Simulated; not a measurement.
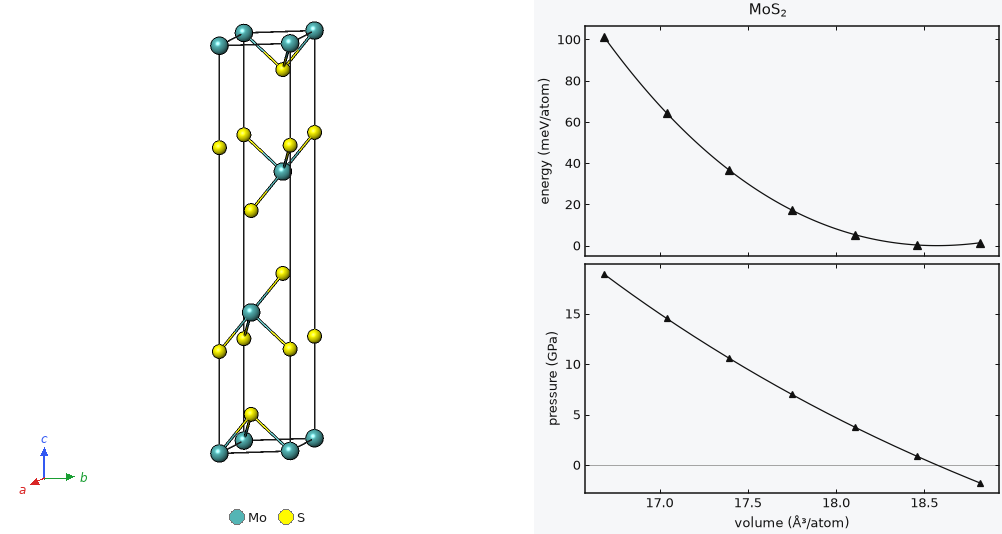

The plot gives the computed energy and pressure against volume for MoS₂, space group R-3m (No. 166). The conventional cell is drawn beside the plot.

Cell as given: a = 6.383 Å, b = 6.383 Å, c = 6.383 Å, α = 28.76°, β = 28.76°, γ = 28.76°; 3 atoms.

Method: plane-wave DFT, no spin polarisation; energies at scaled volumes of the given cell, shape and fractions fixed, counted from the fit's minimum, third-order Birch-Murnaghan fit. Level: r2SCAN.

k mesh 10×10×10; occupations Fermi–Dirac; smearing width 0.05 eV; potentials built-in PAW; wave cutoff 500 eV; density cutoff 2000 eV.

Q: How stiff is the solid, and where is its volume at rest?

A: A third-order Birch–Murnaghan fit gives V0 = 18.57 Å³/atom, B0 = 140 GPa and B′ = 4.3.

Q: What does the pressure do across the range?

A: It falls from 18.93 GPa at volume 16.685 Å³/atom to −1.78 GPa at 18.815 Å³/atom, and changes sign near 18.57 Å³/atom.

Note: the atomic fractions, and in a volume scan the shape, are frozen while scaling, which makes layered, chain and framework solids too stiff.

The r2SCAN equation of state behind this (3 atoms in its input) took 60 s on 2 threads of Arm Neoverse V1. The host was shared, and the program was a development build.
